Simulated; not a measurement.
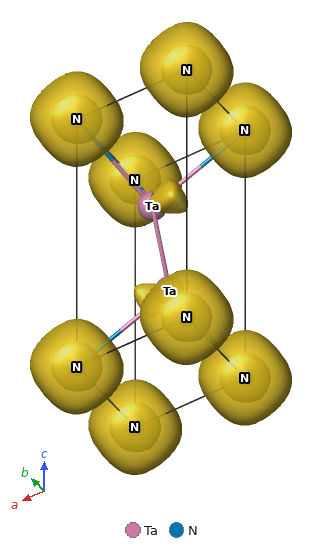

Figure. Ta$_{2}$N. Isosurface of the ELF at 0.7 (yellow), seen at an oblique angle. Only the valence region is drawn (cores and ρ < 0.01 e/Å³ removed). Sticks mark near contacts.

Space group P-3m1; a cell that goes back to a database of computed crystals (as listed there, or changed since), not necessarily the ambient phase; not relaxed (largest force 0.3 eV/Å); computed pressure about 7 GPa in this cell.

The calculation used Kohn-Sham DFT of a periodic cell, r2SCAN, built-in PAW.

```
Ta N
1.0
     3.07079    0.00000    0.00000
    -1.53540    2.65938    0.00000
     0.00000    0.00000    4.80402
Ta N
2 1
Direct
  0.33333 0.66667 0.25471
  0.66667 0.33333 0.74529
  0.00000 0.00000 0.00000
```

Question: Describe the localisation domains.

Answer: The surface consists of one region wrapped around N (its valence shell) and two pockets between the atoms, centred on no nucleus (multi-centre or interstitial), counted in one cell of 3 atoms. Regions shared between cells count once. Profiles from the grid: Ta–N (2.15 Å): the ELF peaks at about 0.80 in the valence shell of N, 0.6 Å from its nucleus, and drops to about 0.15 between the two atoms; no shared electron pair shows on this line. Ta–Ta (2.95 Å): the ELF is about 0.35 at the midpoint.

Question: Does the calculation give a band gap?

Answer: It has no gap at the Fermi level in this calculation; for some compounds with open d or f shells that is a failure of the functional, or of the magnetic order tried, and not a property.

Cost: a run of the r2SCAN single point behind this (3 atoms in its input) needed 6.2 s on one thread of Intel Xeon at 2.3 GHz, with a peak memory of 0.49 GiB. The command was `dft run input.yaml --threads 1 --pin off --max-ram 3584MiB --backend cpu --events-out ev --progress --plain --runs-dir out`. The host was shared, so the time is rough. The program was a development build.
